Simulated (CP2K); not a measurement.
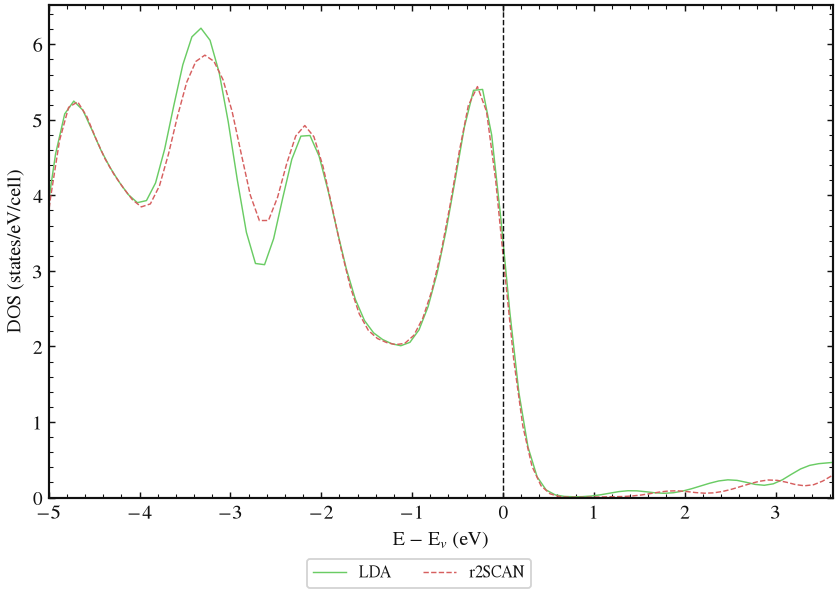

Total densities of states of fluorite-type HgF₂, space group Fm-3m (No. 225), 3 atoms in the primitive cell (cubic a = 5.540 Å), by two methods on the same cell. The DOS curves are built from the levels of the k mesh with Gaussians 0.55 eV wide, which also blur the band edges; ripples of that width can come from the mesh. Each is counted from its own valence-band top.

**How do the methods compare?**

LDA gives a gap of 0.63 eV and r2SCAN gives a gap of 1.17 eV.

Settings. LDA: GTH_POTENTIALS Hg GTH-PADE-q12, F GTH-PADE-q7; TZVP-MOLOPT-PBE-GTH basis, no spin polarisation, no spin-orbit coupling, 8×8×8 k mesh, Fermi-Dirac smearing of 0.1 eV (CP2K 2026.2). r2SCAN: POTENTIAL_UZH Hg GTH-SCAN-q12, F GTH-SCAN-q7; TZVP-MOLOPT-SCAN-GTH basis, no spin polarisation, no spin-orbit coupling, 8×8×8 k mesh, Fermi-Dirac smearing of 0.1 eV (CP2K 2026.2).

Gaps are the smallest over all k points computed. The cell is at −4 GPa in LDA and 1 GPa in r2SCAN. The basis of atomic orbitals isn't converged, which shifts gaps and empty levels. Spin-orbit coupling is left out, which matters for Hg. LDA, GGA and most meta-GGA functionals understate gaps.

Wall times with 3 atoms in the input: LDA band structure, 38 s on one thread of Arm Neoverse V2; r2SCAN band structure, 2 min on one thread of Intel Xeon Platinum 8488C (Sapphire Rapids). Launch command: `OMP_NUM_THREADS=1 cp2k.psmp -i hgf2_bands.inp -o hgf2_bands.out`. The times give a sense of scale, and aren't a controlled comparison. The hosts were shared with other jobs.
